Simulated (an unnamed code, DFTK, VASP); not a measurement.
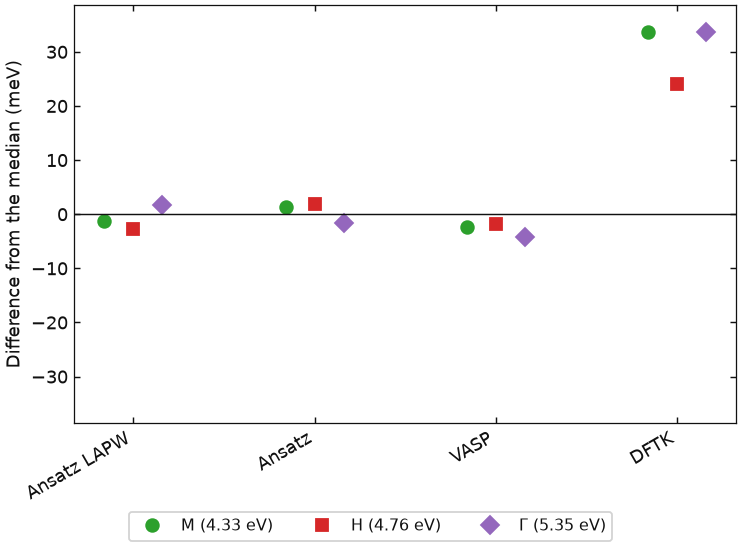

Lowest conduction level at each named k point, counted from the valence-band top at H, for layered hexagonal BN, space group P6_3/mmc (No. 194), 4 atoms in the cell, volume scaled by a factor 0.96; a = 2.464 Å, c = 6.546 Å (hexagonal axes). Four runs by three programs used PBE (no spin polarisation, no spin-orbit coupling) on the same cell and 12×12×4 k mesh. The plot shows each result less the median of the plane-wave and all-electron runs, which the legend gives. The cell is at 16 GPa in VASP.

Q: How well do the programs agree?

A: The plane-wave and all-electron programs (VASP, unnamed-code LAPW, the unnamed code and DFTK) agree within 38 meV at these points.

| program | kind | valence electrons | M (eV) | H (eV) | Γ (eV) |
| --- | --- | --- | --- | --- | --- |
| unnamed-code LAPW | all-electron | – | 4.333 | 4.760 | 5.353 |
| unnamed code | plane waves | 16 | 4.335 | 4.764 | 5.349 |
| VASP | plane waves | 16 | 4.332 | 4.761 | 5.347 |
| DFTK | plane waves | 16 | 4.368 | 4.787 | 5.385 |

Settings. all-electron LAPW, Fermi-Dirac smearing of 0.05 eV (unnamed code). unnamed-code NC, 1240 eV cutoff, Fermi-Dirac smearing of 0.05 eV (unnamed code). VASP PAW PBE potentials, release 64 (N, B), 520 eV cutoff, Fermi-Dirac smearing of 0.05 eV (VASP 6.6.1). dojo.nc.sr.pbe.v0_4_1.standard.upf (PBE), 1143 eV cutoff, Fermi-Dirac smearing of 0.05 eV (DFTK).

This functional lacks dispersion, which binds the layers, so the pressure across them comes out too large. LDA, GGA and most meta-GGA functionals understate gaps.

Wall-clock times with 4 atoms in the input: PBE single point in the unnamed code (2 runs), 3.4 to 17 s each on 2 threads. They ran on various Arm Neoverse and Intel Xeon processors. The hosts were shared, and the unnamed code was a development build.
